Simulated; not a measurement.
System: RbBr, space group Fm-3m (No. 225).

Starting cell:
```
CELL_PARAMETERS angstrom
0.00000 2.79405 2.79405
2.79405 0.00000 2.79405
2.79405 2.79405 0.00000
ATOMIC_POSITIONS crystal
Rb 0.00000 0.00000 0.00000
Br 0.50000 0.50000 0.50000
```

Computed with an electronic-structure code: optical phonons of an insulator on the approach to the zone centre along x, y and z with the field of polar modes, imaginary frequencies are negative; plane waves with PAW datasets. Level: PBEsol, no spin polarisation.

```csv
setting,value
wave cutoff,420 eV
k mesh,8×8×8
occupations,fixed
pressure,40 GPa
```

Predict the polar optical modes, transverse and longitudinal, approaching the zone centre along x.

The transverse (TO, twofold) lines lie at 242.3 and the longitudinal (LO) ones at 260.3 cm⁻¹, the same along x, y and z by the cubic symmetry.

```
at  frequency (cm⁻¹)  degeneracy  dipole strength ((D/Å)²/amu)
 x             242.3           2                          1.44
 x             260.3           1                         0.719
```

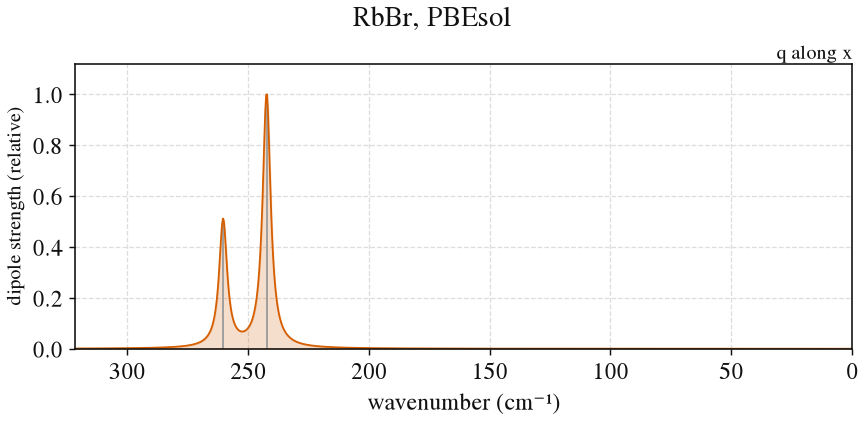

Lines are broadened by Lorentzians of 4 cm⁻¹ full width; the spectrum is scaled to its strongest line.

Timing: the PBEsol phonon run behind this took 28 s of wall time on one thread of Arm Neoverse N1, with a peak memory of 0.4 GiB. Command: `dft run input.yaml --threads 1 --pin off --max-ram 1228MiB --backend cpu --events-out ev --progress --plain --runs-dir out`. The host was shared, and the program was a development build.
